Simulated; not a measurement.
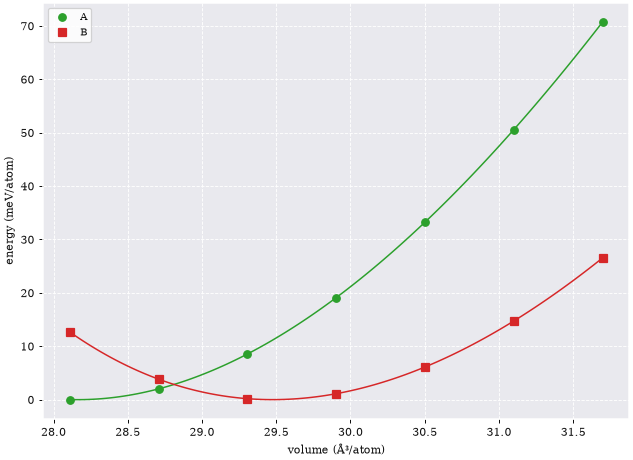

The figure compares two calculations of the energy against volume, each curve from its own zero. The first is for Sb, space group P2_1/m (No. 11).

The cell holds 2 atoms.

How it was computed, with an electronic-structure code: plane-wave DFT, no spin polarisation; energies at scaled volumes of the given cell, shape and fractions fixed, counted from the fit's minimum, third-order Birch-Murnaghan fit. Level: r2SCAN.

```json
{"setting": "k mesh", "value": "9×6×6"}
{"setting": "occupations", "value": "Fermi–Dirac"}
{"setting": "smearing width", "value": "0.05 eV"}
{"setting": "potentials", "value": "built-in PAW"}
{"setting": "wave cutoff", "value": "500 eV"}
{"setting": "density cutoff", "value": "2000 eV"}
```

In the second, the level changes from r2SCAN to LDA. The second calculation uses wave cutoff 420.0 eV.

Which of A and B is the second calculation, and what did the change do?

Answer. A. The equilibrium volume falls from 29.47 to 28.16 Å³/atom (−4.4 %) and the bulk modulus rises from 58.5 to 63.5 GPa (+8.5 %).

For r2SCAN, limits of the calculation: shape and atomic fractions are frozen while scaling, which makes layered, chain and framework solids too stiff.

For LDA, limits of the calculation: the fit and the printed pressures don't fully agree, or the minimum lies near the end of the range; shape and atomic fractions are frozen while scaling, which makes layered, chain and framework solids too stiff.

V0 and the bulk modulus come from third-order Birch–Murnaghan fits.

Wall-clock times with 2 atoms in the input: LDA single point (7 runs), 3.3 to 5.2 s each; r2SCAN single point (7 runs), 7.4 to 11 s each; LDA equation of state, 28 s; r2SCAN equation of state, 58 s. They ran on 2 threads of Arm Neoverse V1. This isn't a like-for-like benchmark. The hosts were shared, and the program was a development build.
